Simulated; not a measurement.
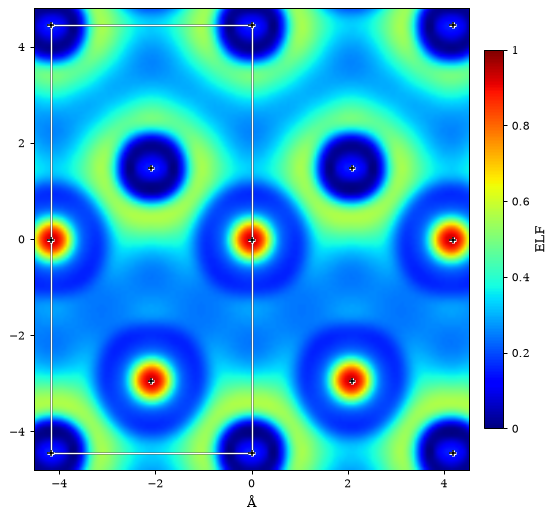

The electron localisation function on a plane through atoms (crosses mark nuclei in the plane).

All numbers below come from DFT PBEsol, scalar-relativistic, plane waves, PAW.

Candidates:
A. AlCu3, a = 5.14 Å, b = 5.14 Å, c = 4.18 Å, α = 90.00°, β = 90.00°, γ = 120.00°. Space group P6₃/mmc; a cell that goes back to a database of computed crystals (as listed there, or changed since), not necessarily the ambient phase; computed without spin polarisation.
B. ZrS2, a = 6.29 Å, b = 3.63 Å, c = 11.81 Å, α = 90.00°, β = 97.65°, γ = 90.00°. Space group C2/m; not relaxed (largest force 0.4 eV/Å).
C. CdAu, a = 4.79 Å, b = 3.05 Å, c = 4.75 Å, α = 90.00°, β = 90.00°, γ = 90.00°. Space group Pmma; changed on purpose from its base cell (strain along c alone, the other axes held, atoms relaxed: -4.5 %); computed pressure about 7 GPa in this cell.

**Which system is this?**

Candidate A: AlCu3 on the (110) plane of the conventional cell, which holds Al and Cu. Al–Cu (2.57 Å): the ELF is about 0.40 at the midpoint.

Wall times: PBEsol single point (6 atoms), 9.6 s on 2 threads of Arm Neoverse V1; PBEsol cell relaxation (8 atoms), 78 s on 2 threads of Intel Xeon Platinum 8488C (Sapphire Rapids); PBEsol relaxation (4 atoms), 3.9 min on one thread of Arm Neoverse V1. Each time covers all that its run computed. The hosts were shared with other jobs. The program was a development build.
